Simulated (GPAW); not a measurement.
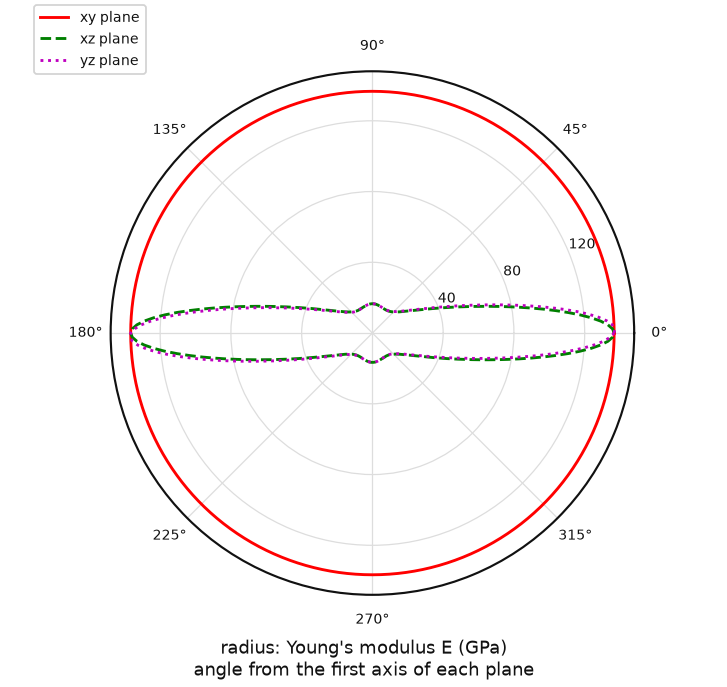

The figure shows the Young's modulus as a function of direction in the xy, xz and yz planes.

Computed with GPAW 26.7.0: PAW DFT in plane waves, on a grid or in atomic orbitals, no spin polarisation; elastic constants in Voigt order on the axes of the given cell. Level: WC.

**For which of these solids was it computed?**
A. GaP, P6_3mc (No. 186), 20.6 Å³/atom
B. InP, F-43m (No. 216), 25.3 Å³/atom
C. HfS₂, P-3m1 (No. 164), 22.2 Å³/atom

C, HfS₂: E along x, y, z: 137, 137, 16.6 GPa. The others give: InP, E along x, y, z: 57.2, 57.2, 57.2 GPa; GaP, E along x, y, z: 138, 138, 171 GPa.

Timing: 3 timed runs behind this (WC elastic-constant; inputs of 2 to 4 atoms) took 4.7 to 13 min of wall time each, on one thread of Arm Neoverse V1 or Arm Neoverse V2. The hosts were shared with other jobs, which can slow a run.
